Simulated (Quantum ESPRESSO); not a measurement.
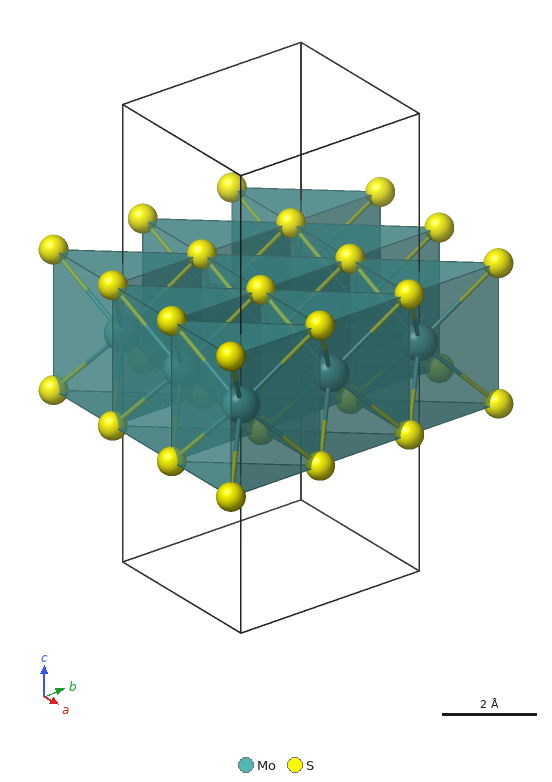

Fig. 1: The structure as given in the input (polyhedral view of the 2 × 2 repeat of the cell, with the vacuum cut short, seen slightly off an axis; polyhedra are completed across the faces of the cell). An atom can appear more than once, as a periodic image.

# Single-point calculation, with input and output: MoS$_{2}$

The run: single-point calculation of MoS$_{2}$ (P-6m2, 3 atoms in the cell). Method and program: Kohn-Sham DFT of a periodic cell, PBEsol, GBRV 1.5 PBEsol, no spin polarisation (Quantum ESPRESSO 7.5).

The structure derives from a Materials Project entry.

### Input
```
&CONTROL
  calculation = 'scf'
  prefix = 'pwscf'
  outdir = './tmp'
  pseudo_dir = './pseudo'
  tstress = .true.
  disk_io = 'nowf'
/
&SYSTEM
  ibrav = 0
  nat = 3
  ntyp = 2
  ecutwfc = 45
  ecutrho = 360
  nbnd = 20
  occupations = 'smearing'
  smearing = 'fd'
  degauss = 0.00367493
/
&ELECTRONS
  conv_thr = 6d-10
  electron_maxstep = 120
  mixing_beta = 0.5
/
ATOMIC_SPECIES
Mo    95.9500 mo_pbesol_v1.uspp.F.UPF
S     32.0600 s_pbesol_v1.4.uspp.F.UPF
CELL_PARAMETERS angstrom
   3.1841260822    0.0000000000    0.0000000000
  -1.5920630411    2.7575340760    0.0000000000
   0.0000000000    0.0000000000   17.3345999500
ATOMIC_POSITIONS crystal
Mo     0.0000000000    0.0000000000    0.0000000000
S      0.3333333333    0.6666666667    0.9105070200
S      0.3333333333    0.6666666667    0.0894929800
K_POINTS automatic
10 10 2 0 0 0
```

Machine: 2 threads of Intel Xeon (Granite Rapids), 128 GiB of memory available, shared host.

Launch command:
```bash
OMP_NUM_THREADS=1 mpirun -n 2 pw.x -nk 2 -in pw.in > pw.out
```

### The program's output
```
This program is part of the open-source Quantum ESPRESSO suite
     for quantum simulation of materials; please cite
         "P. Giannozzi et al., J. Phys.:Condens. Matter 21 395502 (2009);
         "P. Giannozzi et al., J. Phys.:Condens. Matter 29 465901 (2017);
         "P. Giannozzi et al., J. Chem. Phys. 152 154105 (2020);
          URL
     in publications or presentations arising from this work. More details at

     Message from routine setup:
     using ibrav=0 with symmetry is DISCOURAGED, use correct ibrav instead

     K-points division:     npool     =       2
     Subspace diagonalization in iterative solution of the eigenvalue problem:
     a serial algorithm will be used

     G-vector sticks info
     --------------------
     sticks:   dense  smooth     PW     G-vecs:    dense   smooth      PW
     Sum         913     439    139               118481    41773    6815

     Using Slab Decomposition

     bravais-lattice index     =            0
     lattice parameter (alat)  =       6.0171  a.u.
     unit-cell volume          =    1027.1209 (a.u.)^3
     number of atoms/cell      =            3
     number of atomic types    =            2
     number of electrons       =        26.00
     number of Kohn-Sham states=           20
     kinetic-energy cutoff     =      45.0000  Ry
     charge density cutoff     =     360.0000  Ry
     scf convergence threshold =      6.0E-10
     mixing beta               =       0.5000
     number of iterations used =            8  plain     mixing
     Exchange-correlation= SLA  PW   PSX  PSC
                           (   1   4  10   8   0   0   0)

     celldm(1)=   6.017126  celldm(2)=   0.000000  celldm(3)=   0.000000
     celldm(4)=   0.000000  celldm(5)=   0.000000  celldm(6)=   0.000000

     crystal axes: (cart. coord. in units of alat)
               a(1) = (   1.000000   0.000000   0.000000 )
               a(2) = (  -0.500000   0.866025   0.000000 )
               a(3) = (   0.000000   0.000000   5.444068 )

     reciprocal axes: (cart. coord. in units 2 pi/alat)
               b(1) = (  1.000000  0.577350 -0.000000 )
               b(2) = (  0.000000  1.154701  0.000000 )
               b(3) = (  0.000000 -0.000000  0.183686 )

     PseudoPot. # 1 for Mo read from file:
     mo_pbesol_v1.uspp.F.UPF
     Pseudo is Ultrasoft + core correction, Zval = 14.0
     Generated by new atomic code, or converted to UPF format
     Using radial grid of  889 points,  6 beta functions with:
                l(1) =   0
                l(2) =   0
                l(3) =   1
                l(4) =   1
                l(5) =   2
                l(6) =   2
     Q(r) pseudized with  6 coefficients,  rinner =    1.000   1.000   1.000
                                                       1.000   1.000

     PseudoPot. # 2 for S  read from file:
     s_pbesol_v1.4.uspp.F.UPF
     Pseudo is Ultrasoft + core correction, Zval =  6.0
     Generated by new atomic code, or converted to UPF format
     Using radial grid of  907 points,  6 beta functions with:
                l(1) =   0
                l(2) =   0
                l(3) =   1
                l(4) =   1
                l(5) =   2
                l(6) =   2
     Q(r) pseudized with  8 coefficients,  rinner =    1.300   1.300   1.300
                                                       1.300   1.300

     atomic species   valence    mass     pseudopotential
     Mo               14.00    95.95000     Mo( 1.00)
     S                 6.00    32.06000     S ( 1.00)

     12 Sym. Ops. (no inversion) found

   Cartesian axes

     site n.     atom                  positions (alat units)
         1        Mo     tau(   1) = (   0.0000000   0.0000000   0.0000000  )
         2        S      tau(   2) = (  -0.0000000   0.5773503   4.9568624  )
         3        S      tau(   3) = (  -0.0000000   0.5773503   0.4872059  )

     number of k points=    28  Fermi-Dirac smearing, width (Ry)=  0.0037
                       cart. coord. in units 2pi/alat
        k(    1) = (   0.0000000   0.0000000   0.0000000), wk =   0.0100000
        k(    2) = (   0.0000000   0.0000000  -0.0918431), wk =   0.0100000
        k(    3) = (   0.0000000   0.1154701   0.0000000), wk =   0.0600000
        k(    4) = (   0.0000000   0.1154701  -0.0918431), wk =   0.0600000
        k(    5) = (   0.0000000   0.2309401   0.0000000), wk =   0.0600000
        k(    6) = (   0.0000000   0.2309401  -0.0918431), wk =   0.0600000
        k(    7) = (   0.0000000   0.3464102   0.0000000), wk =   0.0600000
        k(    8) = (   0.0000000   0.3464102  -0.0918431), wk =   0.0600000
        k(    9) = (   0.0000000   0.4618802   0.0000000), wk =   0.0600000
        k(   10) = (   0.0000000   0.4618802  -0.0918431), wk =   0.0600000
        k(   11) = (   0.0000000  -0.5773503   0.0000000), wk =   0.0300000
        k(   12) = (   0.0000000  -0.5773503  -0.0918431), wk =   0.0300000
        k(   13) = (   0.1000000   0.1732051   0.0000000), wk =   0.0600000
        k(   14) = (   0.1000000   0.1732051  -0.0918431), wk =   0.0600000
        k(   15) = (   0.1000000   0.2886751   0.0000000), wk =   0.1200000
        k(   16) = (   0.1000000   0.2886751  -0.0918431), wk =   0.1200000
        k(   17) = (   0.1000000   0.4041452   0.0000000), wk =   0.1200000
        k(   18) = (   0.1000000   0.4041452  -0.0918431), wk =   0.1200000
        k(   19) = (   0.1000000   0.5196152   0.0000000), wk =   0.1200000
        k(   20) = (   0.1000000   0.5196152  -0.0918431), wk =   0.1200000
        k(   21) = (   0.2000000   0.3464102   0.0000000), wk =   0.0600000
        k(   22) = (   0.2000000   0.3464102  -0.0918431), wk =   0.0600000
        k(   23) = (   0.2000000   0.4618802   0.0000000), wk =   0.1200000
        k(   24) = (   0.2000000   0.4618802  -0.0918431), wk =   0.1200000
        k(   25) = (   0.2000000   0.5773503   0.0000000), wk =   0.0600000
        k(   26) = (   0.2000000   0.5773503  -0.0918431), wk =   0.0600000
        k(   27) = (   0.3000000   0.5196152   0.0000000), wk =   0.0600000
        k(   28) = (   0.3000000   0.5196152  -0.0918431), wk =   0.0600000

     Dense  grid:   118481 G-vectors     FFT dimensions: (  40,  40, 200)

     Smooth grid:    41773 G-vectors     FFT dimensions: (  25,  25, 144)

     Initial potential from superposition of free atoms

     starting charge      25.9990, renormalised to      26.0000

     negative rho (up, down):  8.044E-04 0.000E+00
     Starting wfcs are   21 randomized atomic wfcs

     Self-consistent Calculation

     iteration #  1     ecut=    45.00 Ry     beta= 0.50
     Davidson diagonalization with overlap
     ethr =  1.00E-02,  avg # of iterations =  5.9

     Threshold (ethr) on eigenvalues was too large:
     Diagonalizing with lowered threshold

     Davidson diagonalization with overlap
     ethr =  3.55E-04,  avg # of iterations =  4.9

     negative rho (up, down):  8.215E-04 0.000E+00

     total energy              =    -187.54275004 Ry
     estimated scf accuracy    <       0.11234768 Ry

     iteration #  2     ecut=    45.00 Ry     beta= 0.50
     Davidson diagonalization with overlap
     ethr =  4.32E-04,  avg # of iterations =  6.3

     negative rho (up, down):  7.953E-04 0.000E+00

     total energy              =    -187.54386442 Ry
     estimated scf accuracy    <       0.12045202 Ry

     iteration #  3     ecut=    45.00 Ry     beta= 0.50
     Davidson diagonalization with overlap
     ethr =  4.32E-04,  avg # of iterations =  2.4

     negative rho (up, down):  8.026E-04 0.000E+00

     total energy              =    -187.56800731 Ry
     estimated scf accuracy    <       0.03516678 Ry

     iteration #  4     ecut=    45.00 Ry     beta= 0.50
     Davidson diagonalization with overlap
     ethr =  1.35E-04,  avg # of iterations =  1.4

     negative rho (up, down):  8.017E-04 0.000E+00

     total energy              =    -187.57233582 Ry
     estimated scf accuracy    <       0.00072220 Ry

     iteration #  5     ecut=    45.00 Ry     beta= 0.50
     Davidson diagonalization with overlap
     c_bands:  1 eigenvalues not converged
     ethr =  2.78E-06,  avg # of iterations = 10.1

     negative rho (up, down):  8.014E-04 0.000E+00

     total energy              =    -187.57245227 Ry
     estimated scf accuracy    <       0.00004995 Ry

     iteration #  6     ecut=    45.00 Ry     beta= 0.50
     Davidson diagonalization with overlap
     ethr =  1.92E-07,  avg # of iterations =  2.6

     negative rho (up, down):  8.010E-04 0.000E+00

     total energy              =    -187.57246762 Ry
     estimated scf accuracy    <       0.00000209 Ry

     iteration #  7     ecut=    45.00 Ry     beta= 0.50
     Davidson diagonalization with overlap
     ethr =  8.03E-09,  avg # of iterations =  4.8

     negative rho (up, down):  8.007E-04 0.000E+00

     total energy              =    -187.57246941 Ry
     estimated scf accuracy    <       0.00000014 Ry

     iteration #  8     ecut=    45.00 Ry     beta= 0.50
     Davidson diagonalization with overlap
     ethr =  5.57E-10,  avg # of iterations =  2.5

     negative rho (up, down):  8.007E-04 0.000E+00

     total energy              =    -187.57246946 Ry
     estimated scf accuracy    <       0.00000002 Ry

     iteration #  9     ecut=    45.00 Ry     beta= 0.50
     Davidson diagonalization with overlap
     ethr =  6.73E-11,  avg # of iterations =  2.4

     negative rho (up, down):  8.006E-04 0.000E+00

     End of self-consistent calculation

          k = 0.0000 0.0000 0.0000 (  5193 PWs)   bands (ev):

   -61.0606 -35.2287 -35.0183 -35.0183 -14.3756 -13.0167  -5.9274  -2.9474
    -2.9474  -2.0032  -1.8196  -1.8196  -0.2325   2.4922   2.4922   2.7858
     2.7858   4.9550   5.3942   5.7293

          k = 0.0000 0.0000-0.0918 (  5218 PWs)   bands (ev):

   -61.0606 -35.2287 -35.0183 -35.0183 -14.3756 -13.0167  -5.9274  -2.9474
    -2.9474  -2.0032  -1.8196  -1.8196  -0.2324   2.4922   2.4922   2.7858
     2.7858   5.0303   5.2001   5.9120

          k = 0.0000 0.1155 0.0000 (  5267 PWs)   bands (ev):

   -61.0571 -35.2215 -35.0552 -35.0267 -14.2275 -12.9576  -5.7623  -3.2668
    -2.7927  -2.6718  -2.0486  -1.3780  -0.3185   2.3169   2.4093   2.6184
     2.7489   5.1839   5.5877   6.2273

          k = 0.0000 0.1155-0.0918 (  5264 PWs)   bands (ev):

   -61.0571 -35.2215 -35.0552 -35.0267 -14.2275 -12.9576  -5.7623  -3.2668
    -2.7927  -2.6718  -2.0486  -1.3780  -0.3185   2.3169   2.4093   2.6184
     2.7489   5.2272   5.4735   6.5301

          k = 0.0000 0.2309 0.0000 (  5281 PWs)   bands (ev):

   -61.0476 -35.2025 -35.1507 -35.0486 -13.8170 -12.7940  -5.4007  -3.9052
    -3.4676  -2.5438  -2.3753  -1.3895  -0.7068   1.9714   2.2672   2.3865
     3.2830   5.7613   6.1442   6.8600

          k = 0.0000 0.2309-0.0918 (  5270 PWs)   bands (ev):

   -61.0476 -35.2025 -35.1507 -35.0486 -13.8170 -12.7940  -5.4007  -3.9052
    -3.4676  -2.5438  -2.3753  -1.3896  -0.7068   1.9714   2.2672   2.3865
     3.2830   5.8064   6.0363   7.0515

          k = 0.0000 0.3464 0.0000 (  5249 PWs)   bands (ev):

   -61.0360 -35.2667 -35.1790 -35.0754 -13.2498 -12.5712  -5.4239  -4.2394
    -4.1866  -3.0314  -1.8428  -1.7415  -1.2007   1.9928   2.0081   2.9264
     3.7495   6.6055   6.9558   7.5090

          k = 0.0000 0.3464-0.0918 (  5248 PWs)   bands (ev):

   -61.0360 -35.2667 -35.1790 -35.0754 -13.2498 -12.5712  -5.4239  -4.2394
    -4.1866  -3.0313  -1.8428  -1.7415  -1.2007   1.9928   2.0081   2.9264
     3.7495   6.7176   6.7613   7.7035

          k = 0.0000 0.4619 0.0000 (  5223 PWs)   bands (ev):

   -61.0265 -35.3590 -35.1599 -35.0970 -12.7182 -12.3694  -5.8710  -4.8410
    -4.2618  -3.3643  -2.0109  -1.4204  -1.1390   1.9289   2.2939   3.4289
     4.0122   6.5132   7.4290   7.5544

          k = 0.0000 0.4619-0.0918 (  5220 PWs)   bands (ev):

   -61.0265 -35.3590 -35.1599 -35.0970 -12.7182 -12.3694  -5.8710  -4.8410
    -4.2618  -3.3643  -2.0109  -1.4204  -1.1390   1.9289   2.2939   3.4289
     4.0122   6.5140   7.4188   7.5801

          k = 0.0000-0.5774 0.0000 (  5242 PWs)   bands (ev):

   -61.0229 -35.3940 -35.1526 -35.1053 -12.4898 -12.2860  -6.0894  -5.0727
    -4.3638  -3.4809  -2.0977  -1.2696  -0.9152   1.9577   2.4832   3.5938
     4.0907   5.8147   7.5297   7.9464

          k = 0.0000-0.5774-0.0918 (  5212 PWs)   bands (ev):

   -61.0229 -35.3939 -35.1526 -35.1052 -12.4898 -12.2860  -6.0894  -5.0727
    -4.3638  -3.4808  -2.0977  -1.2696  -0.9152   1.9578   2.4832   3.5938
     4.0907   5.8147   7.5296   7.9476

          k = 0.1000 0.1732 0.0000 (  5277 PWs)   bands (ev):

   -61.0506 -35.2084 -35.1187 -35.0445 -13.9478 -12.8458  -5.4869  -3.7321
    -3.1737  -2.5920  -2.5270  -1.1829  -0.5604   2.0297   2.1816   2.3491
     3.2140   5.5818   5.9648   6.7234

          k = 0.1000 0.1732-0.0918 (  5260 PWs)   bands (ev):

   -61.0506 -35.2084 -35.1187 -35.0445 -13.9478 -12.8458  -5.4869  -3.7321
    -3.1737  -2.5920  -2.5270  -1.1829  -0.5603   2.0298   2.1816   2.3491
     3.2140   5.6162   5.8781   6.8840

          k = 0.1000 0.2887 0.0000 (  5250 PWs)   bands (ev):

   -61.0400 -35.2179 -35.1872 -35.0753 -13.4559 -12.6497  -5.2691  -4.1329
    -3.8563  -3.1992  -2.1948  -1.3265  -1.0162   1.7682   2.1843   2.4201
     3.7650   6.3157   6.6739   7.3862

          k = 0.1000 0.2887-0.0918 (  5266 PWs)   bands (ev):

   -61.0400 -35.2180 -35.1872 -35.0753 -13.4559 -12.6497  -5.2691  -4.1329
    -3.8563  -3.1992  -2.1948  -1.3265  -1.0162   1.7682   2.1843   2.4200
     3.7650   6.3729   6.5559   7.5414

          k = 0.1000 0.4041 0.0000 (  5224 PWs)   bands (ev):

   -61.0294 -35.3153 -35.1658 -35.1063 -12.8960 -12.4296  -5.5732  -4.6424
    -4.1328  -3.4302  -2.0864  -1.7321  -1.0758   1.8617   2.2383   2.9848
     4.0442   7.1208   7.5224   7.6043

          k = 0.1000 0.4041-0.0918 (  5240 PWs)   bands (ev):

   -61.0294 -35.3153 -35.1658 -35.1063 -12.8960 -12.4296  -5.5732  -4.6424
    -4.1328  -3.4302  -2.0864  -1.7321  -1.0758   1.8617   2.2383   2.9847
     4.0442   7.1687   7.3860   7.6718

          k = 0.1000 0.5196 0.0000 (  5219 PWs)   bands (ev):

   -61.0229 -35.3747 -35.1526 -35.1254 -12.4995 -12.2780  -5.8953  -5.1334
    -4.2786  -3.4747  -2.0378  -1.9560  -0.7865   1.9769   2.4837   3.5040
     3.9485   6.1820   8.0782   8.2128

          k = 0.1000 0.5196-0.0918 (  5218 PWs)   bands (ev):

   -61.0229 -35.3747 -35.1526 -35.1254 -12.4995 -12.2780  -5.8953  -5.1334
    -4.2786  -3.4747  -2.0378  -1.9560  -0.7865   1.9769   2.4837   3.5040
     3.9485   6.1821   8.0753   8.2226

          k = 0.2000 0.3464 0.0000 (  5241 PWs)   bands (ev):

   -61.0305 -35.2864 -35.1681 -35.1223 -12.9635 -12.4497  -5.3717  -4.5222
    -4.0101  -3.5960  -2.5470  -1.4665  -1.0701   1.7725   2.2715   2.6014
     4.1659   7.1579   7.4907   8.0618

          k = 0.2000 0.3464-0.0918 (  5238 PWs)   bands (ev):

   -61.0305 -35.2864 -35.1681 -35.1223 -12.9635 -12.4497  -5.3717  -4.5222
    -4.0101  -3.5960  -2.5470  -1.4665  -1.0701   1.7725   2.2715   2.6014
     4.1659   7.2775   7.2979   8.1860

          k = 0.2000 0.4619 0.0000 (  5204 PWs)   bands (ev):

   -61.0229 -35.3342 -35.1673 -35.1526 -12.5148 -12.2650  -5.5124  -5.2219
    -4.0092  -3.4967  -2.9706  -1.8939  -0.8092   1.9232   2.5319   2.9358
     4.2898   6.9807   8.1966   8.3788

          k = 0.2000 0.4619-0.0918 (  5216 PWs)   bands (ev):

   -61.0229 -35.3342 -35.1673 -35.1526 -12.5148 -12.2650  -5.5124  -5.2219
    -4.0092  -3.4968  -2.9706  -1.8939  -0.8092   1.9232   2.5319   2.9358
     4.2898   6.9814   8.2197   8.3232

          k = 0.2000 0.5774 0.0000 (  5190 PWs)   bands (ev):

   -61.0199 -35.3509 -35.1858 -35.1467 -12.3279 -12.1874  -5.5332  -5.4913
    -4.2145  -3.3644  -3.0166  -2.1561  -0.5539   1.7310   2.9175   3.0902
     4.2892   6.3748   8.4377   8.9599

          k = 0.2000 0.5774-0.0918 (  5208 PWs)   bands (ev):

   -61.0199 -35.3509 -35.1859 -35.1467 -12.3279 -12.1874  -5.5332  -5.4913
    -4.2145  -3.3644  -3.0166  -2.1561  -0.5539   1.7309   2.9175   3.0901
     4.2891   6.3749   8.4378   9.3728

          k = 0.3000 0.5196 0.0000 (  5200 PWs)   bands (ev):

   -61.0188 -35.3174 -35.2337 -35.1445 -12.2647 -12.1482  -5.6516  -5.1373
    -4.1226  -3.7580  -3.2421  -2.2633  -0.4286   1.4993   2.8465   3.1550
     4.5531   6.8530   7.5470   9.1014

          k = 0.3000 0.5196-0.0918 (  5212 PWs)   bands (ev):

   -61.0188 -35.3174 -35.2337 -35.1445 -12.2647 -12.1482  -5.6516  -5.1373
    -4.1226  -3.7580  -3.2421  -2.2633  -0.4286   1.4993   2.8465   3.1550
     4.5531   6.8530   7.5470   9.0965

     the Fermi energy is     0.6079 ev

!    total energy              =    -187.57246946 Ry
     estimated scf accuracy    <          4.3E-10 Ry
     smearing contrib. (-TS)   =      -0.00000000 Ry
     internal energy E=F+TS    =    -187.57246946 Ry

     The total energy is F=E-TS. E is the sum of the following terms:
     one-electron contribution =    -901.77730847 Ry
     hartree contribution      =     451.91350509 Ry
     xc contribution           =     -35.96324941 Ry
     ewald contribution        =     298.25458333 Ry

     convergence has been achieved in   9 iterations

     Computing stress (Cartesian axis) and pressure

     negative rho (up, down):  8.006E-04 0.000E+00
          total   stress  (Ry/bohr**3)                   (kbar)     P=      -12.56
  -0.00010815  -0.00000000  -0.00000000          -15.91       -0.00       -0.00
   0.00000000  -0.00010815  -0.00000000            0.00      -15.91       -0.00
  -0.00000000  -0.00000000  -0.00003979           -0.00       -0.00       -5.85

=------------------------------------------------------------------------------=
   JOB DONE.
=------------------------------------------------------------------------------=
```

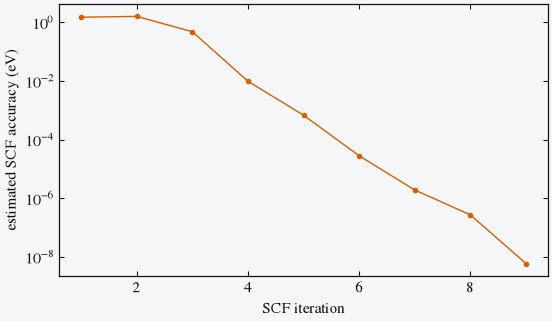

Fig. 2: Convergence of the self-consistent field: estimated SCF accuracy against the iteration. The field takes 9 iterations in all.

### Results in brief

- outcome: converged
- space group (tolerance 0.01 Å): P-6m2 (187)
- electrons treated: 26
- free energy: −2552.0535 eV
- Fermi energy: 0.608 eV
- gap on the k-point mesh: 1.73 eV
- pressure: −1.26 GPa
- wall time: 25 s (CPU time 48 s)
- peak memory: 0.6 GiB

### Remarks

Notes on the run: negative rho.
